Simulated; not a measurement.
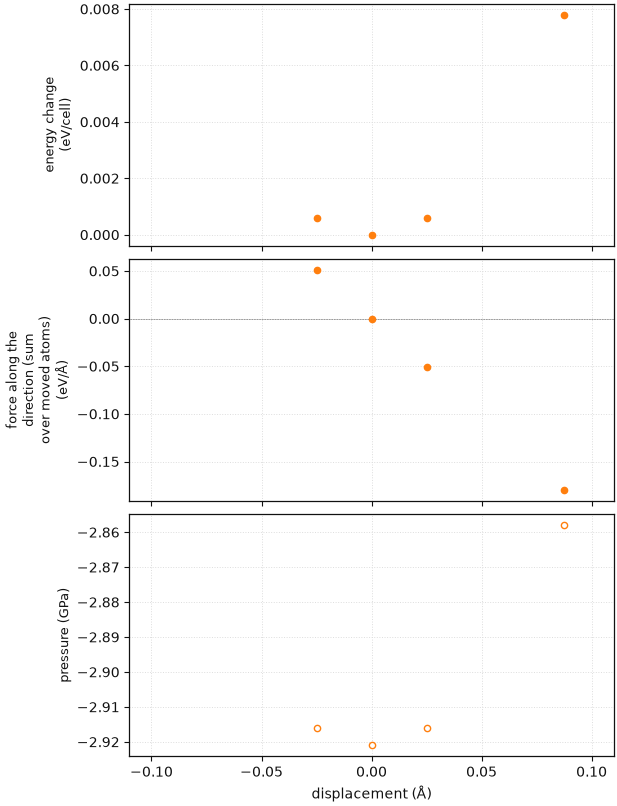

The figure shows the energy change, force along the direction (sum over moved atoms) and pressure against displacement for SrAl₂H₂, space group P-3m1 (No. 164).

Structure:
```
CELL_PARAMETERS angstrom
4.52530 0.00000 0.00000
-2.26265 3.91902 0.00000
0.00000 0.00000 4.72140
ATOMIC_POSITIONS crystal
Sr 0.00000 0.00000 0.00000
Al 0.33333 0.66667 0.45890
Al 0.66667 0.33333 0.54110
H 0.33333 0.66667 0.09760
H 0.66667 0.33333 0.90240
```

Method: all atoms of one element of a crystal moved along a line, all else fixed, by plane-wave density functional theory with PAW datasets, free energies less that of the undisturbed cell, pressure positive in compression; scalar-relativistic. Level: LDA, no spin polarisation.

```csv
setting,value
wave cutoff,420 eV
k mesh,12×12×10
occupations,Gaussian
smearing width,0.15 eV
k shift,"(0, 0, 0) (mesh steps)"
start,as given
moved element,Sr
direction,"(0, 0, 1) (Cartesian unit vector)"
```

The points at displacement −0.075, −0.025, 0.05 and 0.1 follow from computed ones by symmetry.

The points at displacement −0.1000 Å, −0.0750 Å, −0.0500 Å, 0.0500 Å, 0.0750 Å and 0.1000 Å are left out of the plot. What values does the calculation give there?

| displacement (Å) | energy change (eV/cell) | force along the direction (sum over moved atoms) (eV/Å) | pressure (GPa) |
| --- | --- | --- | --- |
| −0.1000 | 0.0103 | 0.2060 | −2.839 |
| −0.0750 | 0.0058 | 0.1540 | −2.875 |
| −0.0500 | 0.0026 | 0.1024 | −2.901 |
| 0.0500 | 0.0026 | −0.1024 | −2.901 |
| 0.0750 | 0.0058 | −0.1540 | −2.875 |
| 0.1000 | 0.0103 | −0.2060 | −2.839 |

Limits of the calculation: reference crystal is not relaxed.

Cost: 5 of the runs behind this (LDA single point; inputs of 5 atoms) took 8.8 to 16 s of wall time each (median 16 s), on one thread (processor not recorded). The program was a development build.
